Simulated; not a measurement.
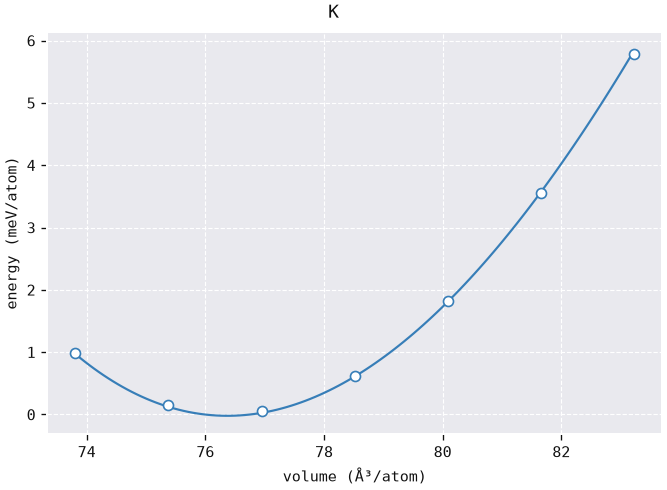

The figure shows the energy against volume for K, space group Im-3m (No. 229).

The given structure:
```
K
1.0
    -2.69756    2.69756    2.69756
     2.69756   -2.69756    2.69756
     2.69756    2.69756   -2.69756
K
1
Cartesian
  0.0000 0.0000 0.0000
```

How it was computed, with an electronic-structure code: all-electron LAPW DFT, no spin polarisation; energies at scaled volumes of the given cell, shape and fractions fixed, counted from the fit's minimum, third-order Birch-Murnaghan fit. Level: r2SCAN.

- k mesh: 7×7×7
- occupations: Fermi–Dirac
- smearing width: 0.05 eV
- potentials: all electron LAPW, scalar relativistic
- program settings: basis error eV/atom 0.001

From this curve and the settings, what does the calculation give for the pressure at the same points?

The pressure falls from 0.13 GPa at volume 73.81 Å³/atom to −0.25 GPa at 83.23 Å³/atom, and changes sign near 76.4 Å³/atom.

```tsv
volume (Å³/atom)	pressure (GPa)
73.81	0.13
75.38	0.05
76.95	-0.03
78.52	-0.09
80.09	-0.15
81.66	-0.20
83.23	-0.25
```

The r2SCAN equation of state behind this took 10 s of wall time on one thread of Arm Neoverse V1. The host was shared, and the program was a development build.
